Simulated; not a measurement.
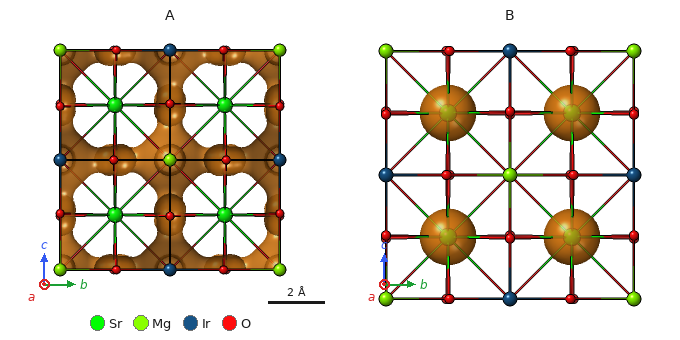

Sr$_{2}$MgIrO$_{6}$: densities of the states in two energy windows, as isosurfaces (each at a level of its own) in the conventional cell.

Space group Fm-3m; not relaxed (largest force 0.5 eV/Å); the calculation finds a residual pressure of about −7 GPa at this fixed cell; spin-polarised. It comes out metallic at this level (no Hubbard term), which in such compounds can be an artefact. Net moment 1.4 μB in the 10-atom cell of the calculation; other magnetic orders weren't tried. Spin-orbit coupling, left out here, splits and shifts the levels of such heavy elements, by tenths of an eV up to several eV. The cell comes from a database of computed structures, not from a measurement.

The calculation used DFT PBEsol, scalar-relativistic, plane waves, PAW.

In a PAW calculation such maps are meaningful between the atoms, not at the nuclei.

Question: Match the panels to the energy ranges (zero at the Fermi level): −15.8 to −15.1 eV and −7.4 to −4.9 eV.

Answer: Panel A: −7.4 to −4.9 eV, the lower third of the occupied valence band, mainly O 2p (55 %) and Ir 5d (40 %).
Panel B: −15.8 to −15.1 eV, a separate group of bands (semicore or deep states), mainly Sr 4p (90 %).
The characters are Löwdin shares on a minimal set of atomic orbitals.

The run took 17 s on 2 threads of Arm Neoverse N1, with other jobs on the host, peak memory 0.59 GiB.
